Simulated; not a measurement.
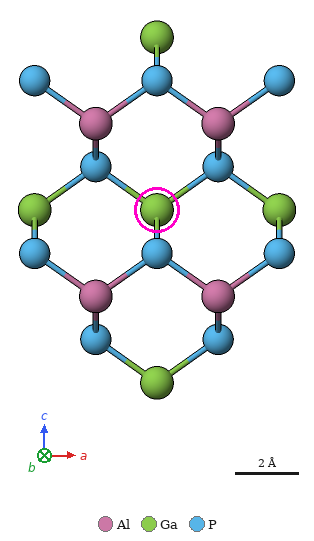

Perfect AlGaP$_{2}$. The picture is a ball-and-stick view of the atoms within 6.0 Å of one point, in a slice 4.2 Å thick across the line of sight, seen along the b axis.

Theory: DFT PBE, scalar-relativistic, plane waves, PAW. Settings: plane-wave cutoff 420 eV; k-point mesh 2 × 2 × 2; occupations gaussian; smearing width 0.01 eV; collinear spin. The cell is small and the k-mesh coarse, so the numbers are rough. A uniform background neutralises the charged cell. The axes drawn are those of the host's conventional cell.

A gallium atom is replaced by scandium at the ringed place, in charge state +1. The supercell has 32 sites, and the atoms are relaxed at the host's cell.

Question: Predict the relaxed surroundings of the defect.

Answer: In the host the Ga atom has 4 P at 2.39 Å; the Sc atom ends with 4 P at 2.53 Å. Of the host's atoms, a phosphorus atom moves furthest from its site, by 0.14 Å.

The relaxed defect, seen from the same direction:

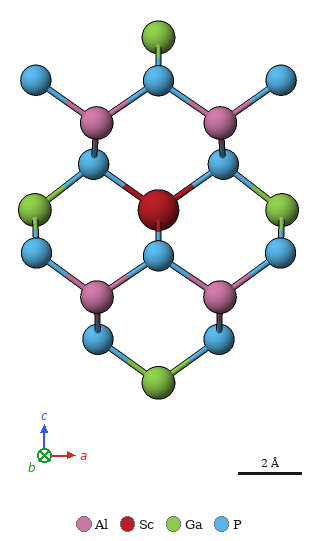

Wall times with 32 atoms in the input, where recorded: PBE single point, 9.8 s; PBE relaxation, 49 s. They ran on 4 threads of Arm Neoverse V1. Each time covers all that its run computed. The machines were shared with other jobs. The program was a development build.
